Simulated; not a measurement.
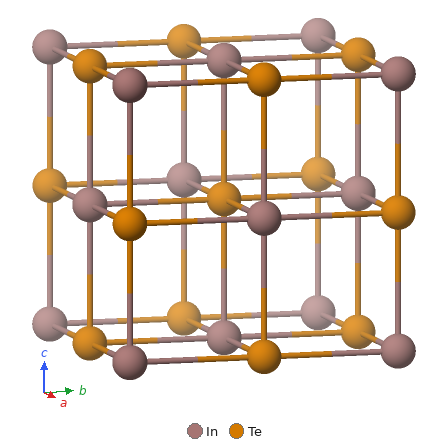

System: InTe, space group Fm-3m (No. 225). The picture shows the conventional cell.

Input file:
```
crystal:
  lattice:
    - [0.0, 3.0794393716, 3.0794393716]
    - [3.0794393716, 0.0, 3.0794393716]
    - [3.0794393716, 3.0794393716, 0.0]
  atoms:
    - { symbol: In, position: [0.0, 0.0, 0.0] }
    - { symbol: Te, position: [0.5, 0.5, 0.5] }
basis:
  ecutwfc: 420
  ecutrho_ratio: 4
kpoints:
  mp_grid: { grid: [10, 10, 10] }
hamiltonian:
  xc: pbesol
scf:
  occupations: { method: methfessel_paxton, width: 0.2 }
output: {}
phonons:
  supercell: [2, 2, 2]
  qpath:
    path:
      - [[0.0, 0.0, 0.0], [0.5, 0.0, 0.5], [0.625, 0.25, 0.625]]
      - [[0.375, 0.375, 0.75], [0.0, 0.0, 0.0], [0.5, 0.5, 0.5], [0.5, 0.25, 0.75], [0.5, 0.0, 0.5]]
    npoints: 6
  electrical_resistivity: { mesh: [20, 20, 20], temperatures: [50, 100, 200, 300, 500] }
  superconductivity: { mesh: [20, 20, 20], eliashberg_equations: false }
```

Launched with:
```bash
dft run input.yaml --threads 8 --pin off --max-ram 15360MiB --backend cpu --events-out ev --progress --plain --runs-dir out
```

Method: plane-wave density functional theory, PAW datasets, Methfessel-Paxton smearing 0.2 eV: resistivity and Hall coefficient from the Boltzmann equation with scattering by harmonic phonons alone, displaced supercell. Level: PBEsol, no spin polarisation.

PAW set soft_2; wave cutoff 420 eV; k mesh 10×10×10; supercell (2, 2, 2); fine mesh 20×20×20.

The resistivity zz equals the resistivity xx.

What does the calculation give for the resistivity xx and Hall coefficient against temperature? The temperature takes the values 50, 100, 200, 300, 500 K.

The resistivity xx rises from 2.1 μΩ·cm at temperature 50 K to 32.5 μΩ·cm at 500 K. The Hall coefficient goes from −34.94 ×10⁻¹¹ m³/C at temperature 50 K to −33.07 ×10⁻¹¹ m³/C at 500 K, not monotonically, with a high of −32.65 ×10⁻¹¹ m³/C at 200 K. The transport lambda xx is 0.739. The transport lambda zz is 0.739.

```tsv
temperature (K)	resistivity xx (μΩ·cm)	Hall coefficient (×10⁻¹¹ m³/C)
50	2.1	-34.94
100	5.8	-32.77
200	12.7	-32.65
300	19.3	-32.75
500	32.5	-33.07
```

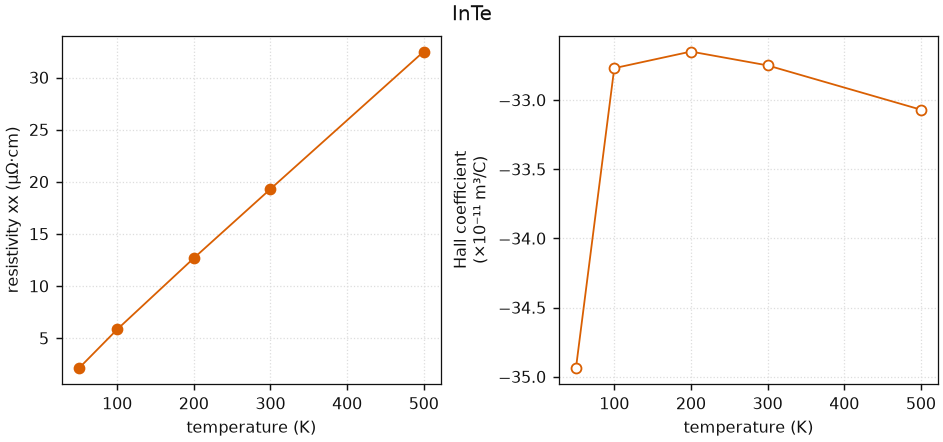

Caveats: no spin-orbit coupling, which matters for these elements; not converged in the fine mesh; small supercell, couplings not converged in it.

Run time: the PBEsol phonon run behind this took 40 s of wall time on 8 threads of Intel Xeon Platinum 8488C (Sapphire Rapids), with a peak memory of 3.3 GiB. The host was shared, so the time is rough. The program was a development build.
